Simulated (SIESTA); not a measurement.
**Energy of Cu along an even scaling of the cell**

System: Cu (P6₃/mmc, 2 atoms in the cell).
Method: Kohn-Sham DFT of a periodic cell, PBEsol, PseudoDojo 0.4 standard, converted to PSML, no spin polarisation (SIESTA 5.4.2).

The 7 runs differ only in the geometry, by an even scaling of the cell at fixed fractional positions. The structure derives from a Materials Project entry.

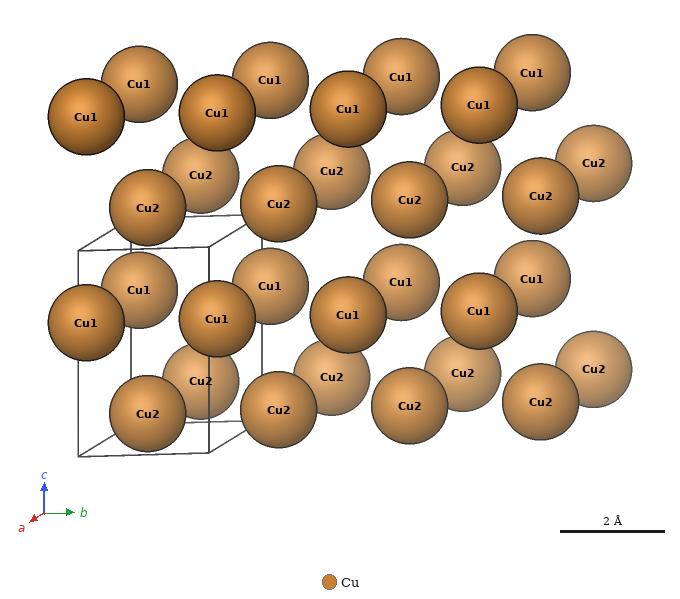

Figure 1. The structure of run 4 (spheres-only view of the cell of the calculation, repeated 2 × 4 × 2, seen slightly off an axis; atoms are numbered from 1 in the order of the input). An atom can appear more than once, as a periodic image.

**Input of run 4**
```
SystemName                      Cu
SystemLabel                     Cu
NumberOfSpecies                 1
NumberOfAtoms                   2
%block ChemicalSpeciesLabel
  1  29 Cu
%endblock ChemicalSpeciesLabel

LatticeConstant                 1.0 Ang
%block LatticeVectors
     2.5340966698     0.0000000000     0.0000000000
    -1.2670483349     2.1945920917     0.0000000000
     0.0000000000     0.0000000000     4.1125710000
%endblock LatticeVectors
AtomicCoordinatesFormat         Fractional
%block AtomicCoordinatesAndAtomicSpecies
     0.6666666667     0.3333333333     0.7500000000  1  Cu
     0.3333333333     0.6666666667     0.2500000000  1  Cu
%endblock AtomicCoordinatesAndAtomicSpecies

%block kgrid.MonkhorstPack
   12   0   0  0.0
    0  12   0  0.0
    0   0   7  0.0
%endblock kgrid.MonkhorstPack
XC.Functional                   GGA
XC.Authors                      PBEsol
PAO.BasisSize                   DZP
PAO.EnergyShift                 0.003 Ry
Mesh.Cutoff                     800 Ry
OccupationFunction              FD
ElectronicTemperature           0.05 eV
MaxSCFIterations                120
SCF.MustConverge                false
SCF.Mixer.Method                Pulay
SCF.Mixer.Weight                0.25
SCF.Mixer.History               8
SCF.DM.Tolerance                5.0e-05
SCF.H.Tolerance                 1.0e-03 eV
WriteForces                     true
Charge.Mulliken                 end
%block PAO.Basis
  Cu 5
  n=3 0 2
    2.374 0.000
  n=4 0 2
    7.224 0.000
  n=3 1 2
    2.662 0.000
  n=4 1 1
    7.224
  n=3 2 2
    4.908 0.000
%endblock PAO.Basis
```

Command:
```bash
siesta < Cu.fdf > Cu.out 2>&1
```

Lattice vectors (Å) and fractional positions of run 4:
```
   2.534097    0.000000    0.000000
  -1.267048    2.194592    0.000000
   0.000000    0.000000    4.112571
Cu  0.666667  0.333333  0.750000
Cu  0.333333  0.666667  0.250000
```

Run 6 differs from it as follows:
```diff
-     2.5340966698     0.0000000000     0.0000000000
-    -1.2670483349     2.1945920917     0.0000000000
-     0.0000000000     0.0000000000     4.1125710000
+     2.5674438712     0.0000000000     0.0000000000
+    -1.2837219356     2.2234716153     0.0000000000
+     0.0000000000     0.0000000000     4.1666899825
```

**Results, with one run withheld**

| run | volume per atom (Å³) | free energy per atom, from the lowest run given (meV) | pressure (GPa) |
| --- | --- | --- | --- |
| 1 | 10.749 | 15.69 | 9.97 |
| 2 | 10.978 | 4.87 | 5.33 |
| 3 | 11.207 | 0.02 | 1.70 |
| 4 | 11.436 | 0.00 | −1.69 |
| 5 | 11.664 | 4.74 | −4.92 |
| 6 | 11.893 | ? | ? |
| 7 | 12.122 | 26.67 | −9.96 |

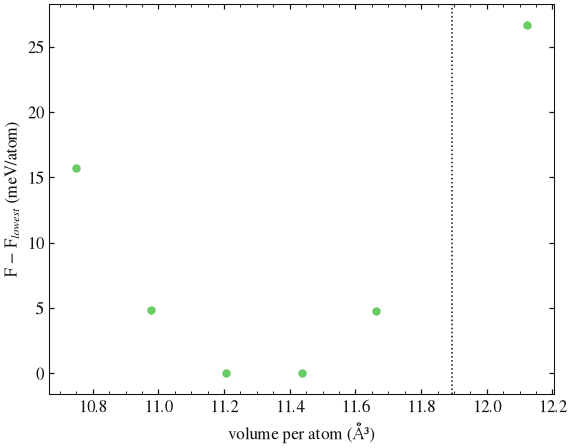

Figure 2. Free energy per atom of the runs given; the dotted line marks run 6.

Fit the runs given and predict run 6.

A cubic polynomial in V^(−2/3) (the Birch–Murnaghan form), fitted to the 6 runs given, misses them by at most 0.10 meV per atom. With x = V^(−2/3) − 0.19807 Å⁻², it reads F = −0.60869 − 225.32 x + 3.4303e+05 x² − 2.6891e+05 x³ (meV per atom). At run 6 it gives 13.78 meV per atom, and the run itself gives 13.91. The slope of the fit gives a pressure −dF/dV of −7.70 GPa there, and the run prints −7.81 GPa. The two needn't agree exactly: the fit is approximate, and the printed stress carries an error of its own. The fit has its minimum at 11.316 Å³ per atom, where V d²F/dV² gives 170 GPa. Cell shape and fractional positions are held, so this is the stiffness under even scaling; the relaxed bulk modulus wasn't computed.

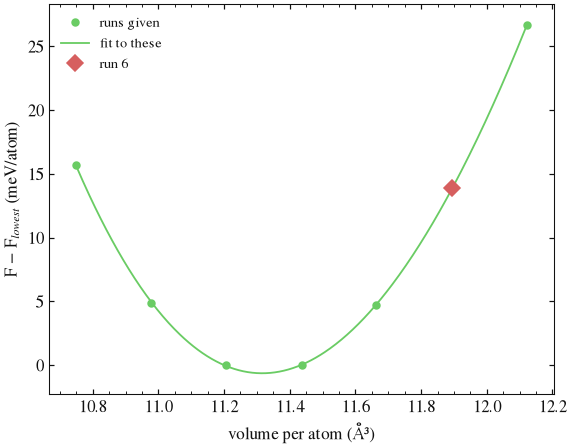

Figure 3. The fit and the withheld run.

**Some lines of the output (run 6)**
```
[...]
outcell: Cell volume (Ang**3)        :     23.7861
stepf: Fermi-Dirac step function
siesta: Etot    =    -10295.354552
siesta: FreeEng =    -10295.366762
        iscf     Eharris(eV)        E_KS(eV)     FreeEng(eV)     dDmax    Ef(eV) dHmax(eV)
siesta: E_KS(eV) =           -10309.9915
siesta: E_KS - E_eggbox =    -10309.9915
siesta: Etot    =    -10309.991475
siesta: FreeEng =    -10309.999537
siesta:         Fermi =      -2.550109
siesta: Cell volume =         23.786127 Ang**3
    Orbital volume contribution        =           1.616866 eV
```

Notes: Points of doubt noted for this run: mulliken charges of long orbitals. With a small basis of atomic orbitals these values can differ much from converged plane-wave results.

Timing: 7 timed runs behind this (PBEsol single point; inputs of 2 atoms) took 33 to 39 s of wall time each (median 34 s), on one thread of AMD EPYC 9R45 (Zen 5). The hosts were shared, so the times are rough.
